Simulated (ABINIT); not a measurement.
# AlPt (Pm-3m) in ABINIT: equation of state

How stiff is AlPt in PBEsol, and what volume does it want? The cell is scaled to several volumes.

All numbers are computed with ABINIT 10.8.3 (patched build); they aren't measurements. Logs are shortened: lines on timing, memory, paths and dates and some standing lists are left out, and cuts for length are marked. The log counts tension as positive stress, the text compression.

### Step 1. The structure

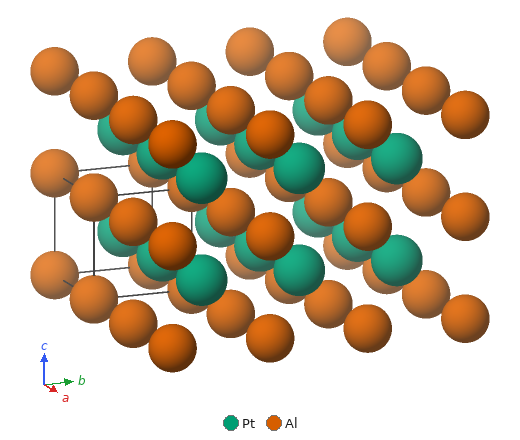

The structure, seen slightly off an axis (platinum teal, aluminium orange).

Measurements of this composition are mostly on another form, of space group No. 198.

### Step 2. Equation of state, PBEsol

Input file run.abi:

```
# Datasets: one volume each
ndtset 7
getwfk -1
scalecart1 3*0.9795861087
scalecart2 3*0.9864848297
scalecart3 3*0.9932883884
scalecart4 3*1.0000000000
scalecart5 3*1.0066227096
scalecart6 3*1.0131594038
scalecart7 3*1.0196128224

# Pseudopotentials
pp_dirpath "./"
pseudos "Pt.upf, Al.upf"

# Structure
acell 3*1.0 Angstrom
rprim
     3.0915460000     0.0000000000     0.0000000000
     0.0000000000     3.0915460000     0.0000000000
     0.0000000000     0.0000000000     3.0915460000
ntypat 2
znucl 78 13
natom 2
typat 1 2
xred
     0.5000000000     0.5000000000     0.5000000000
     0.0000000000     0.0000000000     0.0000000000

# Plane-wave basis
ecut 42.0

# k points
kptopt 1
ngkpt 9 9 9
nshiftk 1
shiftk 0.0 0.0 0.0

# Exchange and correlation
ixc -116133

# Bands and occupations
nband 15
occopt 3
tsmear 0.05 eV

# SCF cycle
nstep 100
tolvrs 1.0e-10

# Output
iomode 3
prtwf 1
prtden 0
prteig 0
prtebands 0
enunit 2
```

Potentials or basis: PseudoDojo NC SR PBEsol v0.4.1 standard.

The run is started by

```console
abinit run.abi > log 2>&1
```

run.abo:

```text
.Version 10.8.3 of ABINIT
 DATASET    1 : space group Pm -3 m (#221); Bravais cP (primitive cubic)
================================================================================
 Values of the parameters that define the memory need for DATASET  1.
     intxc =       0    ionmov =       0      iscf =       7    lmnmax =       8
     lnmax =       8     mgfft =      36  mpssoang =       4    mqgrid =    3001
     natom =       2  nloc_mem =       1    nspden =       1   nspinor =       1
    nsppol =       1      nsym =      48    n1xccc =    2501    ntypat =       2
    occopt =       3   xclevel =       2
       mpw =        2465          nfft =       46656          nkpt =          35
================================================================================
================================================================================
[... 61 lines left out ...]
 DATASET    7 : space group Pm -3 m (#221); Bravais cP (primitive cubic)
================================================================================
 Values of the parameters that define the memory need for DATASET  7.
     intxc =       0    ionmov =       0      iscf =       7    lmnmax =       8
     lnmax =       8     mgfft =      36  mpssoang =       4    mqgrid =    3001
     natom =       2  nloc_mem =       1    nspden =       1   nspinor =       1
    nsppol =       1      nsym =      48    n1xccc =    2501    ntypat =       2
    occopt =       3   xclevel =       2
       mpw =        2766          nfft =       46656          nkpt =          35
================================================================================
================================================================================

--------------------------------------------------------------------------------
------------- Echo of variables that govern the present computation ------------
--------------------------------------------------------------------------------
 -outvars: echo values of preprocessed input variables --------
            acell      1.8897261259E+00  1.8897261259E+00  1.8897261259E+00 Bohr
              amu      1.95080000E+02  2.69815390E+01
             ecut      4.20000000E+01 Hartree
           enunit           2
           getwfk          -1
              ixc     -116133
           jdtset        1    2    3    4    5    6    7
         kptrlatt        9    0    0      0    9    0      0    0    9
          kptrlen1     5.15062234E+01
          kptrlen2     5.18689553E+01
          kptrlen3     5.22266835E+01
          kptrlen4     5.25795772E+01
          kptrlen5     5.29277965E+01
          kptrlen6     5.32714931E+01
          kptrlen7     5.36108111E+01
            natom           2
            nband          15
           ndtset           7
            ngfft          36      36      36
             nkpt          35
            nstep         100
             nsym          48
           ntypat           2
           occopt           3
           prtden           0
        prtebands           0
           prteig           0
            rprim1     3.0284355160E+00  0.0000000000E+00  0.0000000000E+00
                       0.0000000000E+00  3.0284355160E+00  0.0000000000E+00
                       0.0000000000E+00  0.0000000000E+00  3.0284355160E+00
            rprim2     3.0497632293E+00  0.0000000000E+00  0.0000000000E+00
                       0.0000000000E+00  3.0497632293E+00  0.0000000000E+00
                       0.0000000000E+00  0.0000000000E+00  3.0497632293E+00
            rprim3     3.0707967440E+00  0.0000000000E+00  0.0000000000E+00
                       0.0000000000E+00  3.0707967440E+00  0.0000000000E+00
                       0.0000000000E+00  0.0000000000E+00  3.0707967440E+00
            rprim4     3.0915460000E+00  0.0000000000E+00  0.0000000000E+00
                       0.0000000000E+00  3.0915460000E+00  0.0000000000E+00
                       0.0000000000E+00  0.0000000000E+00  3.0915460000E+00
            rprim5     3.1120204114E+00  0.0000000000E+00  0.0000000000E+00
                       0.0000000000E+00  3.1120204114E+00  0.0000000000E+00
                       0.0000000000E+00  0.0000000000E+00  3.1120204114E+00
            rprim6     3.1322289022E+00  0.0000000000E+00  0.0000000000E+00
                       0.0000000000E+00  3.1322289022E+00  0.0000000000E+00
                       0.0000000000E+00  0.0000000000E+00  3.1322289022E+00
            rprim7     3.1521799426E+00  0.0000000000E+00  0.0000000000E+00
                       0.0000000000E+00  3.1521799426E+00  0.0000000000E+00
                       0.0000000000E+00  0.0000000000E+00  3.1521799426E+00
          spgroup         221
           tolvrs      1.00000000E-10
           tsmear      1.83746611E-03 Hartree
            typat      1  2
           xangst1     1.5142177580E+00  1.5142177580E+00  1.5142177580E+00
                       0.0000000000E+00  0.0000000000E+00  0.0000000000E+00
           xangst2     1.5248816147E+00  1.5248816147E+00  1.5248816147E+00
                       0.0000000000E+00  0.0000000000E+00  0.0000000000E+00
           xangst3     1.5353983720E+00  1.5353983720E+00  1.5353983720E+00
                       0.0000000000E+00  0.0000000000E+00  0.0000000000E+00
           xangst4     1.5457730000E+00  1.5457730000E+00  1.5457730000E+00
                       0.0000000000E+00  0.0000000000E+00  0.0000000000E+00
           xangst5     1.5560102057E+00  1.5560102057E+00  1.5560102057E+00
                       0.0000000000E+00  0.0000000000E+00  0.0000000000E+00
           xangst6     1.5661144511E+00  1.5661144511E+00  1.5661144511E+00
                       0.0000000000E+00  0.0000000000E+00  0.0000000000E+00
           xangst7     1.5760899713E+00  1.5760899713E+00  1.5760899713E+00
                       0.0000000000E+00  0.0000000000E+00  0.0000000000E+00
            xcart1     2.8614568576E+00  2.8614568576E+00  2.8614568576E+00
                       0.0000000000E+00  0.0000000000E+00  0.0000000000E+00
            xcart2     2.8816086261E+00  2.8816086261E+00  2.8816086261E+00
                       0.0000000000E+00  0.0000000000E+00  0.0000000000E+00
            xcart3     2.9014824172E+00  2.9014824172E+00  2.9014824172E+00
                       0.0000000000E+00  0.0000000000E+00  0.0000000000E+00
            xcart4     2.9210876228E+00  2.9210876228E+00  2.9210876228E+00
                       0.0000000000E+00  0.0000000000E+00  0.0000000000E+00
            xcart5     2.9404331379E+00  2.9404331379E+00  2.9404331379E+00
                       0.0000000000E+00  0.0000000000E+00  0.0000000000E+00
            xcart6     2.9595273944E+00  2.9595273944E+00  2.9595273944E+00
                       0.0000000000E+00  0.0000000000E+00  0.0000000000E+00
            xcart7     2.9783783956E+00  2.9783783956E+00  2.9783783956E+00
                       0.0000000000E+00  0.0000000000E+00  0.0000000000E+00
             xred      5.0000000000E-01  5.0000000000E-01  5.0000000000E-01
                       0.0000000000E+00  0.0000000000E+00  0.0000000000E+00
            znucl       78.00000   13.00000

================================================================================

 chkinp: Checking input parameters for consistency, jdtset=   1.

 chkinp: Checking input parameters for consistency, jdtset=   2.
[... 29 lines left out ...]
 getcut: wavevector=  0.0000  0.0000  0.0000  ngfft=  36  36  36
         ecut(hartree)=     42.000   => boxcut(ratio)=   2.15623

--- Pseudopotential description ------------------------------------------------
- pspini: atom type   1  psp file is ./Pt.upf
12 -116133 3 -1 1358                          pspcod,pspxc,lmax,lloc,mmax
     nproj     2     2     2     2

- pspini: atom type   2  psp file is ./Al.upf
12 -116133 2 -1 1876                          pspcod,pspxc,lmax,lloc,mmax
     nproj     2     2     2     0

   5.71723413E+02                                ecore*ucvol(ha*bohr**3)
--------------------------------------------------------------------------------

================================================================================

--- !BeginCycle
iteration_state: {dtset: 1, }
solver: {iscf: 7, nstep: 100, nline: 4, wfoptalg: 0, }
tolerances: {tolvrs: 1.00E-10, }
...
[... 1048 lines left out ...]
-Cartesian components of stress tensor (GPa)         [Pressure= -1.4766E+01 GPa]
- sigma(1 1)=  1.47655625E+01  sigma(3 2)=  0.00000000E+00
- sigma(2 2)=  1.47655625E+01  sigma(3 1)=  0.00000000E+00
- sigma(3 3)=  1.47655625E+01  sigma(2 1)=  0.00000000E+00

== END DATASET(S) ==============================================================
================================================================================

 -outvars: echo values of variables after computation  --------
            acell      1.8897261259E+00  1.8897261259E+00  1.8897261259E+00 Bohr
           etotal1    -1.3294483109E+02
           etotal2    -1.3294540583E+02
           etotal3    -1.3294538061E+02
           etotal4    -1.3294482181E+02
           etotal5    -1.3294378886E+02
           etotal6    -1.3294233519E+02
           etotal7    -1.3294050835E+02
            fcart1    -0.0000000000E+00 -0.0000000000E+00 -0.0000000000E+00
                      -0.0000000000E+00 -0.0000000000E+00 -0.0000000000E+00
            fcart2    -0.0000000000E+00 -0.0000000000E+00 -0.0000000000E+00
                      -0.0000000000E+00 -0.0000000000E+00 -0.0000000000E+00
            fcart3    -0.0000000000E+00 -0.0000000000E+00 -0.0000000000E+00
                      -0.0000000000E+00 -0.0000000000E+00 -0.0000000000E+00
            fcart4    -0.0000000000E+00 -0.0000000000E+00 -0.0000000000E+00
                      -0.0000000000E+00 -0.0000000000E+00 -0.0000000000E+00
            fcart5    -0.0000000000E+00 -0.0000000000E+00 -0.0000000000E+00
                      -0.0000000000E+00 -0.0000000000E+00 -0.0000000000E+00
[... 38 lines left out ...]
                       0.0000000000E+00  0.0000000000E+00  0.0000000000E+00
           xangst1     1.5142177580E+00  1.5142177580E+00  1.5142177580E+00
                       0.0000000000E+00  0.0000000000E+00  0.0000000000E+00
           xangst2     1.5248816147E+00  1.5248816147E+00  1.5248816147E+00
                       0.0000000000E+00  0.0000000000E+00  0.0000000000E+00
           xangst3     1.5353983720E+00  1.5353983720E+00  1.5353983720E+00
                       0.0000000000E+00  0.0000000000E+00  0.0000000000E+00
           xangst4     1.5457730000E+00  1.5457730000E+00  1.5457730000E+00
                       0.0000000000E+00  0.0000000000E+00  0.0000000000E+00
           xangst5     1.5560102057E+00  1.5560102057E+00  1.5560102057E+00
                       0.0000000000E+00  0.0000000000E+00  0.0000000000E+00
           xangst6     1.5661144511E+00  1.5661144511E+00  1.5661144511E+00
                       0.0000000000E+00  0.0000000000E+00  0.0000000000E+00
           xangst7     1.5760899713E+00  1.5760899713E+00  1.5760899713E+00
                       0.0000000000E+00  0.0000000000E+00  0.0000000000E+00
             xred      5.0000000000E-01  5.0000000000E-01  5.0000000000E-01
                       0.0000000000E+00  0.0000000000E+00  0.0000000000E+00
 Calculation completed.
```

Wall time 4.1 min (1 thread of AMD EPYC 7R43 (Zen 3), shared host); peak memory 0.11 GiB.

Results:

| Property | Result |
| --- | --- |
| Equilibrium volume | 14.32 Å³/atom |
| Bulk modulus | 203 GPa |
| Pressure derivative of the bulk modulus | 4.7 |

Energy against volume, from the lowest point:
```
volume (Å³/atom)  energy (meV/atom)
          13.888               7.82
          14.183               0.00
          14.478               0.34
          14.774               7.95
          15.069              22.00
          15.365              41.78
          15.660              66.63
```

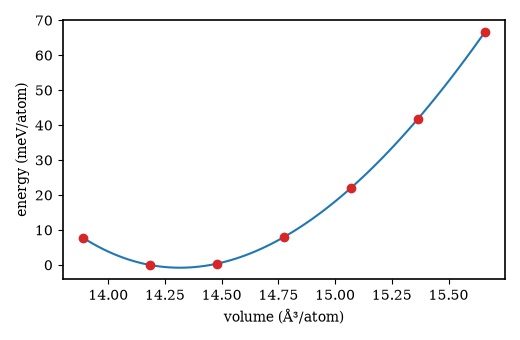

E(V) and its fit.

Caveat: pressures at fixed basis lie under the slope of the energies. Zero-point motion and thermal expansion aren't in these numbers.
